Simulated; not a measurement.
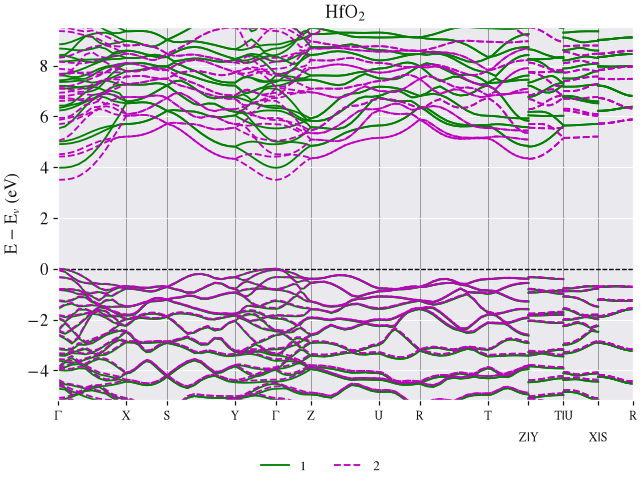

Band structures of HfO2, space group Pnma (No. 62), 12 atoms in the cell (a = 5.56 Å, b = 3.33 Å, c = 6.50 Å, α = 90.00°, β = 90.00°, γ = 90.00°), by two methods on the same cell. Each is counted from its own valence-band top.

Which curve is which? The methods: r2SCAN, revPBE.

1 is r2SCAN; 2 is revPBE. r2SCAN gives a gap of 3.97 eV along the path and revPBE gives a gap of 3.50 eV along the path.

Settings. r2SCAN: built-in PAW, no spin polarisation, no spin-orbit coupling, 5×8×4 k mesh, 500 eV cutoff, Fermi-Dirac smearing of 0.05 eV. revPBE: built-in PAW, no spin polarisation, no spin-orbit coupling, 5×8×4 k mesh, 420 eV cutoff, Fermi-Dirac smearing of 0.05 eV.

In reduced coordinates of the cell that was run, X is (0, −0.5, 0), S is (−0.5, −0.5, 0), Y is (−0.5, 0, 0), Z is (0, 0, −0.5), U is (0, −0.5, −0.5), R is (−0.5, −0.5, −0.5) and T is (−0.5, 0, −0.5). The cell is at 7 GPa in revPBE and −3 GPa in r2SCAN. Spin-orbit coupling is left out, which matters for Hf. The PAW data sets were made with another functional. LDA, GGA and most meta-GGA functionals understate gaps. The usual form of HfO2 is monoclinic.

Wall times with 12 atoms in the input: revPBE band structure, 7.3 s on 4 threads of AMD EPYC 9R45 (Zen 5); r2SCAN band structure, 47 s on 4 threads of Intel Xeon at 2.7 GHz. This isn't a like-for-like benchmark. The hosts were shared, so the times are rough. The program was a development build.
